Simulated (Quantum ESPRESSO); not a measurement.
**Relaxation of cell and atoms, with input and output: P**

- system: P (Cmce, 4 atoms in the cell)
- method: Kohn-Sham DFT of a periodic cell, BLYP with D4, PseudoDojo 0.4.1 SR PBE standard, no spin polarisation (Quantum ESPRESSO 7.5)

The structure derives from a Materials Project entry.

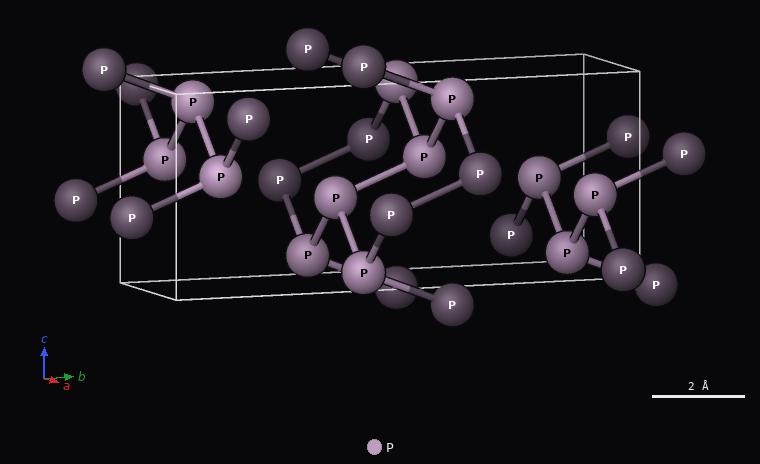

The structure (ball-and-stick view of the cell 2 times as large as that of the calculation, set on its symmetry axes, seen slightly off an axis; neighbours outside the cell are drawn fainter). An atom can appear more than once, as a periodic image.

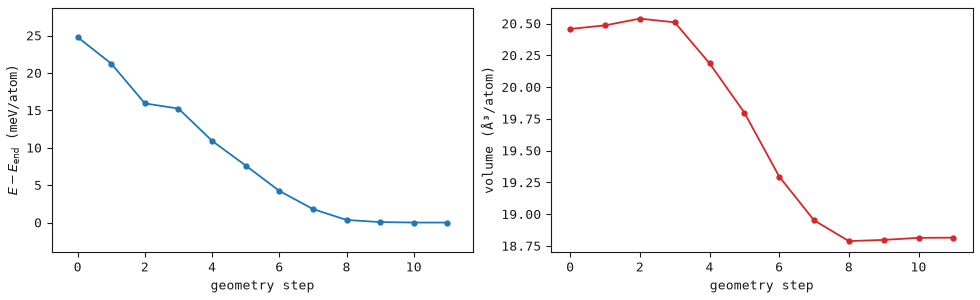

Progress of the relaxation, step by step (steps are counted from 0).

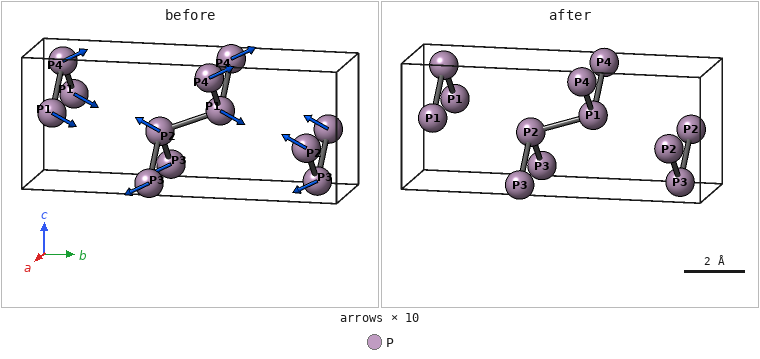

Before (left) and after (right) the relaxation, at one scale (ball-and-stick view of the cell 2 times as large as that of the calculation, set on its symmetry axes, seen slightly off an axis). The blue arrows give the displacements (without the part carried along by the change of the cell), magnified 10 times. Over 11 geometry steps the energy falls by 24.8 meV per atom. Largest force component: 0.52 eV/Å at the start, 0.0021 eV/Å at the end. The largest moves relative to the cell, 0.098 Å, are those of P1, P2, P3 and P4. Cell: a 3.295 → 3.342 Å (+1.4 %), b 10.930 → 10.371 Å (−5.1 %), c 4.544 → 4.343 Å (−4.4 %). Volume −8.0 %. Among the contacts that change: P1–P4 2.205 → 2.239 Å, P1–P2 2.246 → 2.268 Å. Among the angles that change: P2–P1–P4 103.8° → 101.5°. The space group stays Cmce (No. 64). (Atoms are counted from 1 in the order of the input.)

These pictures come from the run below.

**Input file**
```python
import numpy as np
from ase.calculators.espresso import Espresso, EspressoProfile
import spglib
from ase import Atoms
from ase.io import read

atoms = read('P.cif')
cell, pos, num = spglib.standardize_cell((atoms.cell[:], atoms.get_scaled_positions(), atoms.numbers), to_primitive=True, symprec=1e-4)
atoms = Atoms(numbers=num, cell=cell, scaled_positions=pos, pbc=True)

input_data = {
    'control': {'calculation': 'scf', 'prefix': 'pwscf', 'outdir': './tmp', 'tprnfor': True, 'tstress': True, 'disk_io': 'low'},
    'system': {'ecutwfc': 44.0, 'nbnd': 16, 'input_dft': 'blyp', 'occupations': 'smearing', 'smearing': 'fd', 'degauss': 0.00367493},
    'electrons': {'conv_thr': 8e-10, 'electron_maxstep': 120, 'mixing_beta': 0.5},
}
pseudopotentials = {'P': 'P.upf'}
profile = EspressoProfile(command='pw.x', pseudo_dir='pseudo')
dft = Espresso(profile=profile, input_data=input_data, pseudopotentials=pseudopotentials, kpts=(8, 8, 6), koffset=(0, 0, 0))
from ase.calculators.mixing import SumCalculator
from dftd4.ase import DFTD4
d4 = DFTD4(method='blyp')
atoms.calc = SumCalculator([dft, d4])

from ase.optimize import LBFGS
from ase.filters import FrechetCellFilter
done = LBFGS(FrechetCellFilter(atoms), trajectory='opt.traj').run(fmax=0.02, steps=30)
print('converged', done)
print('cell (A)', np.round(atoms.cell.cellpar(), 5))
print(f'energy {atoms.get_potential_energy():.8f} eV')
print('forces (eV/A)')
print(np.round(atoms.get_forces(), 6))
print('stress (eV/A^3, Voigt)')
print(np.round(atoms.get_stress(), 8))
print(f'Fermi level {dft.get_fermi_level():.4f} eV')
print(f'D4 part {d4.get_potential_energy(atoms):.8f} eV')
atoms.write('final.traj')
```

**File P.cif**
```
data_P
_cell_length_a 3.29548625
_cell_length_b 10.93007545
_cell_length_c 4.54363559
_cell_angle_alpha 90.00000000
_cell_angle_beta 90.00000000
_cell_angle_gamma 90.00000000
_space_group_name_H-M_alt 'Cmce'
_space_group_name_Hall '-C 2ac 2'
_space_group_IT_number 64
loop_
_space_group_symop_operation_xyz
'x,y,z'
'-x,-y,-z'
'-x+1/2,-y,z+1/2'
'x+1/2,y,-z+1/2'
'x,-y,-z'
'-x,y,z'
'-x+1/2,y,-z+1/2'
'x+1/2,-y,z+1/2'
'x+1/2,y+1/2,z'
'-x+1/2,-y+1/2,-z'
'-x,-y+1/2,z+1/2'
'x,y+1/2,-z+1/2'
'x+1/2,-y+1/2,-z'
'-x+1/2,y+1/2,z'
'-x,y+1/2,-z+1/2'
'x,-y+1/2,z+1/2'
loop_
_atom_site_label
_atom_site_type_symbol
_atom_site_symmetry_multiplicity
_atom_site_Wyckoff_symbol
_atom_site_fract_x
_atom_site_fract_y
_atom_site_fract_z
_atom_site_occupancy
P1 P 8 f 0.5000000000 0.5958568700 0.5888151700 1
```

Run as:
```bash
OMP_NUM_THREADS=1 python run.py
```

**What the program printed**
```
Step          Energy          fmax
LBFGS:    0     -751.099519        0.515491
LBFGS:    1     -751.113668        0.392604
LBFGS:    2     -751.134951        0.268985
LBFGS:    3     -751.137715        0.284706
LBFGS:    4     -751.154986        0.413114
LBFGS:    5     -751.168187        0.448090
LBFGS:    6     -751.181740        0.368718
LBFGS:    7     -751.191452        0.236290
LBFGS:    8     -751.197284        0.117935
LBFGS:    9     -751.198423        0.044805
LBFGS:   10     -751.198662        0.021105
LBFGS:   11     -751.198675        0.016563
converged True
cell (A) [  5.44803   5.44803   4.34297  90.       90.      144.27847]
energy -751.19867533 eV
forces (eV/A)
[[ 0.       -0.001109  0.001809]
 [-0.        0.001109 -0.001809]
 [-0.        0.001109  0.001809]
 [ 0.       -0.001109 -0.001809]]
stress (eV/A^3, Voigt)
[-0.00088031 -0.00021233  0.00022088 -0.         -0.         -0.        ]
Fermi level 8.3284 eV
D4 part -3.05028069 eV
```

**Summary**

- outcome: converged
- space group (tolerance 0.01 Å): Cmce (64)
- electrons treated: 20
- free energy: −751.1987 eV
- dispersion energy: −3.0503 eV
- Fermi energy: 8.328 eV
- gap on the k-point mesh: 0.21 eV
- pressure: 0.05 GPa
- final volume: 75.26 Å³
- largest force (length of the vector) at the end: 0.002 eV/Å
- final cell: a = 5.448 Å, b = 5.448 Å, c = 4.343 Å, α = 90.00°, β = 90.00°, γ = 144.28°
- hardware: 1 thread of AMD EPYC (Zen 2), 12 GiB of memory available, shared host
- wall time: 13 min
- peak memory: 0.11 GiB

**Remarks**

Further notes kept with the run: potentials made for another functional. Points of doubt noted for this run: potentials made for another functional.
